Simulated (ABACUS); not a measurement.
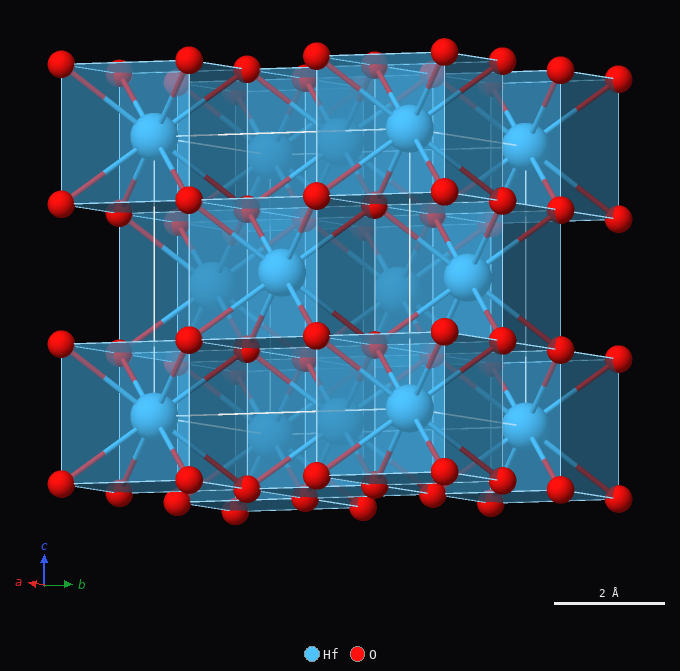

The starting structure (polyhedral view of the cell 4 times as large as that of the calculation, set on its symmetry axes, seen at an oblique angle; polyhedra are completed across the faces of the cell).

# Geometry relaxation of HfO2 (part 1 of 2)

System: HfO2 (3 atoms in the cell).
Method: Kohn-Sham DFT of a periodic cell, PBE, SG15 ONCV 1.2 PBE, no spin polarisation (ABACUS 3.10.1).

The structure derives from an entry of the Crystallography Open Database.

## What the program printed
```
ABACUS v3.10.1

               Atomic-orbital Based Ab-initio Computation at UStc

 ------------------------------------------------------------------------------------

 READING GENERAL INFORMATION
                           global_out_dir = OUT.HfO2/
                           global_in_card = INPUT
                               pseudo_dir = ./
                              orbital_dir = ./
                                    DSIZE = 4
                                    GSIZE = 1

 READING UNITCELL INFORMATION
                                    ntype = 2
                  lattice constant (Bohr) = 1.88973
              lattice constant (Angstrom) = 1

 READING ATOM TYPE 1
                               atom label = Hf
                      L=0, number of zeta = 2
                      L=1, number of zeta = 1
                      L=2, number of zeta = 1
                      L=3, number of zeta = 1
             number of atom for this type = 1

 READING ATOM TYPE 2
                               atom label = O
                      L=0, number of zeta = 1
                      L=1, number of zeta = 1
             number of atom for this type = 2

                        TOTAL ATOM NUMBER = 3
DIRECT COORDINATES
    atom                   x                   y                   z     mag                  vx                  vy                  vz
taud_Hf1            0.0000000000        0.0000000000        0.0000000000  0.0000        0.0000000000        0.0000000000        0.0000000000
taud_O1            0.7500000000        0.7500000000        0.7500000000  0.0000        0.0000000000        0.0000000000        0.0000000000
taud_O2            0.2500000000        0.2500000000        0.2500000000  0.0000        0.0000000000        0.0000000000        0.0000000000

                          Volume (Bohr^3) = 227.615
                             Volume (A^3) = 33.729

 Lattice vectors: (Cartesian coordinate: in unit of a_0)
                   +0            +2.56443            +2.56443
             +2.56443                  +0            +2.56443
             +2.56443            +2.56443                  +0
 Reciprocal vectors: (Cartesian coordinate: in unit of 2 pi/a_0)
            -0.194975           +0.194975           +0.194975
            +0.194975           -0.194975           +0.194975
            +0.194975           +0.194975           -0.194975
 The esolver type has been set to : ksdft_lcao

                PAO radial cut off (Bohr) = 10

 Read in pseudopotential file is Hf_ONCV_PBE-1.2.upf
                     pseudopotential type = NC
          exchange-correlation functional = PBE
                 nonlocal core correction = 0
                        valence electrons = 26
                                     lmax = 3
                           number of zeta = 0
                     number of projectors = 8
                           L of projector = 0
                           L of projector = 0
                           L of projector = 1
                           L of projector = 1
                           L of projector = 2
                           L of projector = 2
                           L of projector = 3
                           L of projector = 3
                PAO radial cut off (Bohr) = 10

 Read in pseudopotential file is O_ONCV_PBE-1.2.upf
                     pseudopotential type = NC
          exchange-correlation functional = PBE
                 nonlocal core correction = 0
                        valence electrons = 6
                                     lmax = 1
                           number of zeta = 0
                     number of projectors = 4
                           L of projector = 0
                           L of projector = 0
                           L of projector = 1
                           L of projector = 1
     initial pseudo atomic orbital number = 0

 SETUP THE ELECTRONS NUMBER
            electron number of element Hf = 26
      total electron number of element Hf = 26
             electron number of element O = 6
       total electron number of element O = 12
            AUTOSET number of electrons:  = 38
                           occupied bands = 19
                                   NLOCAL = 25
                                   NBANDS = 23
                                   NBANDS = 23
                                   NLOCAL = 25

%%%%%%%%%%%%%%%%%%%%%%%%%%%%%%%%%%%%%%%%%%%%%%%%%%%%%%%%%%%%%%%%%%%%%%%%%%%%%%%%%%%%%%%%%%%%%%%%%%%%%%%%%%
 Warning: the number of valence electrons in pseudopotential > 4 for Hf: [Xe] 4f14 5d2 6s2
 Pseudopotentials with additional electrons can yield (more) accurate outcomes, but may be less efficient.
 If you're confident that your chosen pseudopotential is appropriate, you can safely ignore this warning.
%%%%%%%%%%%%%%%%%%%%%%%%%%%%%%%%%%%%%%%%%%%%%%%%%%%%%%%%%%%%%%%%%%%%%%%%%%%%%%%%%%%%%%%%%%%%%%%%%%%%%%%%%%

 SETUP THE PLANE WAVE BASIS
 energy cutoff for charge/potential (unit:Ry) = 400
            fft grid for charge/potential = [ 45, 45, 45 ]
                        fft grid division = [ 3, 3, 3 ]
        big fft grid for charge/potential = [ 15, 15, 15 ]
                                     nbxx = 900
                                     nrxx = 24300

 SETUP PLANE WAVES FOR CHARGE/POTENTIAL
                    number of plane waves = 30731
                         number of sticks = 1285

 PARALLEL PW FOR CHARGE/POTENTIAL
     PROC   COLUMNS(POT)             PW
        1            322           7686
        2            321           7681
        3            321           7681
        4            321           7683
 --------------- sum -------------------
        4           1285          30731
                            number of |g| = 319
                                  max |g| = 36.0384
                                  min |g| = 0.114046

----------- Double Check Mixing Parameters Begin ------------
mixing_type: broyden
mixing_beta: 0.7
mixing_gg0: 1
mixing_gg0_min: 0.1
mixing_ndim: 8
----------- Double Check Mixing Parameters End ------------

 LATTICE VECTORS: (CARTESIAN COORDINATE: IN UNIT OF A0)
                   +0            +2.56443            +2.56443
             +2.56443                  +0            +2.56443
             +2.56443            +2.56443                  +0
                       right hand lattice = 1
                                   NORM_A = 3.62666
                                   NORM_B = 3.62666
                                   NORM_C = 3.62666
                           ALPHA (DEGREE) = 60
                           BETA  (DEGREE) = 60
                           GAMMA (DEGREE) = 60

 The lattice vectors have been changed (STRU_SIMPLE.cif)

(for optimal symmetric configuration:)
                             BRAVAIS TYPE = 3
                     BRAVAIS LATTICE NAME = 03. Cubic F (face-centered)
                                    ibrav = 3
                                    IBRAV = 3
                                  BRAVAIS = FACE CENTERED CUBIC
                       LATTICE CONSTANT A = 5.12887
Original cell was already a primitive cell.
                        ROTATION MATRICES = 48
              PURE POINT GROUP OPERATIONS = 48
                   SPACE GROUP OPERATIONS = 48
                              POINT GROUP = O_h
               POINT GROUP IN SPACE GROUP = O_h

 SETUP K-POINTS
                                    nspin = 1
                   Input type of k points = Monkhorst-Pack(Gamma)
                                   nkstot = 512
                       right hand lattice = 1
(for reciprocal lattice: )
                             BRAVAIS TYPE = 2
                     BRAVAIS LATTICE NAME = 02. Cubic I (body-centered)
                                    ibrav = 2
                       right hand lattice = 1
(for k-lattice: )
                             BRAVAIS TYPE = 2
                     BRAVAIS LATTICE NAME = 02. Cubic I (body-centered)
                                    ibrav = 2
                       right hand lattice = 1
                        ROTATION MATRICES = 48
                               nkstot_ibz = 29
K-POINTS REDUCTION ACCORDING TO SYMMETRY
     IBZ    DIRECT_X    DIRECT_Y    DIRECT_Z  WEIGHT  ibz2bz
       1  0.00000000  0.00000000  0.00000000  0.0020       0
       2  0.12500000  0.12500000  0.12500000  0.0156       1
       3  0.25000000  0.25000000  0.25000000  0.0156       2
       4  0.37500000  0.37500000  0.37500000  0.0156       3
       5  0.50000000  0.50000000  0.50000000  0.0078       4
       6  0.12500000  0.12500000  0.00000000  0.0117       9
       7  0.25000000  0.25000000  0.12500000  0.0469      10
       8  0.37500000  0.37500000  0.25000000  0.0469      11
       9  0.50000000  0.50000000  0.37500000  0.0469      12
      10  0.50000000  0.37500000  0.37500000  0.0469      13
      11  0.37500000  0.25000000  0.25000000  0.0469      14
      12  0.12500000  0.12500000  0.25000000  0.0234      15
      13  0.25000000  0.25000000  0.00000000  0.0117      18
      14  0.37500000  0.37500000  0.12500000  0.0469      19
      15  0.50000000  0.50000000  0.25000000  0.0469      20
      16 -0.37500000  0.37500000  0.37500000  0.0469      21
      17  0.50000000  0.25000000  0.25000000  0.0234      22
      18  0.37500000  0.37500000  0.00000000  0.0117      27
      19  0.50000000  0.50000000  0.12500000  0.0469      28
      20 -0.25000000  0.37500000  0.37500000  0.0234      29
      21  0.50000000  0.50000000  0.00000000  0.0059      36
      22  0.37500000  0.25000000  0.12500000  0.0469      83
      23  0.50000000  0.37500000  0.25000000  0.0938      84
      24  0.50000000  0.37500000 -0.37500000  0.0469      85
      25  0.50000000  0.37500000  0.12500000  0.0469      92
      26  0.50000000  0.37500000 -0.25000000  0.0938      93
      27 -0.37500000  0.37500000  0.25000000  0.0469      94
      28 -0.12500000  0.50000000  0.37500000  0.0234     101
      29  0.50000000  0.25000000 -0.25000000  0.0117     166

                               nkstot now = 29
[... K-POINTS DIRECT COORDINATES: 29 rows ...]

           k-point number in this process = 29
       minimum distributed K point number = 29
[... stars of the k points ...]

[... K-POINTS CARTESIAN COORDINATES: 29 rows ...]

[... K-POINTS DIRECT COORDINATES: 29 rows ...]

 SETUP PLANE WAVES FOR WAVE FUNCTIONS
     energy cutoff for wavefunc (unit:Ry) = 100
              fft grid for wave functions = [ 45, 45, 45 ]
                    number of plane waves = 4957
                         number of sticks = 379

 PARALLEL PW FOR WAVE FUNCTIONS
     PROC   COLUMNS(POT)             PW
        1             95           1240
        2             94           1238
        3             95           1240
        4             95           1239
 --------------- sum -------------------
        4            379           4957

 SET NONLOCAL PSEUDOPOTENTIAL PROJECTORS
 SET NONLOCAL PSEUDOPOTENTIAL PROJECTORS
 max number of nonlocal projetors among all species is 8

 -------------------------------------------
 SELF-CONSISTENT
 -------------------------------------------

 SETUP SEARCHING RADIUS FOR PROGRAM TO SEARCH ADJACENT ATOMS
                  longest orb rcut (Bohr) = 8
   longest nonlocal projector rcut (Bohr) = 3.06
                     search radius (Bohr) = 22.1
              searching radius is (Bohr)) = 22.1
         searching radius unit is (Bohr)) = 1.89
                         PeriodicBoundary = 1
                        Radius(unit:lat0) = 11.7
                                   glayer = [ 5, 5, 5 ]
                             glayer_minus = [ 4, 4, 4 ]

Find the coordinate range of the input atom(unit:lat0).
                                  min_tau = [ -20.5, -20.5, -20.5 ]
                                  max_tau = [ 24.4, 24.4, 24.4 ]
                                BoxNumber = [ 9, 9, 9 ]

 SETUP EXTENDED REAL SPACE GRID FOR GRID INTEGRATION
                          real space grid = [ 45, 45, 45 ]
                 big cell numbers in grid = [ 15, 15, 15 ]
             meshcell numbers in big cell = [ 3, 3, 3 ]
                        extended fft grid = [ 22, 22, 22 ]
                dimension of extened grid = [ 60, 60, 60 ]
                            UnitCellTotal = 125
              Atom number in sub-FFT-grid = 3
    Local orbitals number in sub-FFT-grid = 25
                                ParaV.nnr = 13821
                                 init_chg = atomic

 LCAO ALGORITHM --------------- ION=   1  ELEC=   1--------------------------------

 Density error is 0.112280934664
----------------------------------------------------------
     Energy           Rydberg                 eV
----------------------------------------------------------
 E_KohnSham     -511.0439671661      -6953.1098819832
 E_Harris       -515.2701144384      -7010.6095654747
 E_Fermi        1.4589799243         19.8504402380
----------------------------------------------------------

 LCAO ALGORITHM --------------- ION=   1  ELEC=   2--------------------------------

 Density error is 0.0847589586849
----------------------------------------------------------
     Energy           Rydberg                 eV
----------------------------------------------------------
 E_KohnSham     -511.2794170236      -6956.3133416385
 E_Harris       -507.2961926011      -6902.1187930809
 E_Fermi        1.5913290243         21.6511421237
----------------------------------------------------------

 LCAO ALGORITHM --------------- ION=   1  ELEC=   3--------------------------------

 Density error is 0.0228700280038
----------------------------------------------------------
     Energy           Rydberg                 eV
----------------------------------------------------------
 E_KohnSham     -511.5401196707      -6959.8603831230
 E_Harris       -512.7836117704      -6976.7789610975
 E_Fermi        1.4884671277         20.2516342221
----------------------------------------------------------

 LCAO ALGORITHM --------------- ION=   1  ELEC=   4--------------------------------

 Density error is 0.00351760206507
----------------------------------------------------------
     Energy           Rydberg                 eV
----------------------------------------------------------
 E_KohnSham     -511.5504437135      -6960.0008489314
 E_Harris       -511.6788409196      -6961.7477825427
 E_Fermi        1.5311371916         20.8321902260
----------------------------------------------------------

 LCAO ALGORITHM --------------- ION=   1  ELEC=   5--------------------------------

 Density error is 0.000523760592802
----------------------------------------------------------
     Energy           Rydberg                 eV
----------------------------------------------------------
 E_KohnSham     -511.5504415229      -6960.0008191272
 E_Harris       -511.4998742022      -6959.3128154327
 E_Fermi        1.5264425446         20.7683162757
----------------------------------------------------------

 LCAO ALGORITHM --------------- ION=   1  ELEC=   6--------------------------------

 Density error is 0.000255196838685
----------------------------------------------------------
     Energy           Rydberg                 eV
----------------------------------------------------------
 E_KohnSham     -511.5504387719      -6960.0007816980
 E_Harris       -511.5303396206      -6959.7273187147
 E_Fermi        1.5269322891         20.7749795919
----------------------------------------------------------

 LCAO ALGORITHM --------------- ION=   1  ELEC=   7--------------------------------

 Density error is 1.40394024638e-05
----------------------------------------------------------
     Energy           Rydberg                 eV
----------------------------------------------------------
 E_KohnSham     -511.5504403689      -6960.0008034264
 E_Harris       -511.5510200474      -6960.0086903575
 E_Fermi        1.5270926602         20.7771615527
----------------------------------------------------------

 LCAO ALGORITHM --------------- ION=   1  ELEC=   8--------------------------------

 Density error is 4.45869079615e-07
```
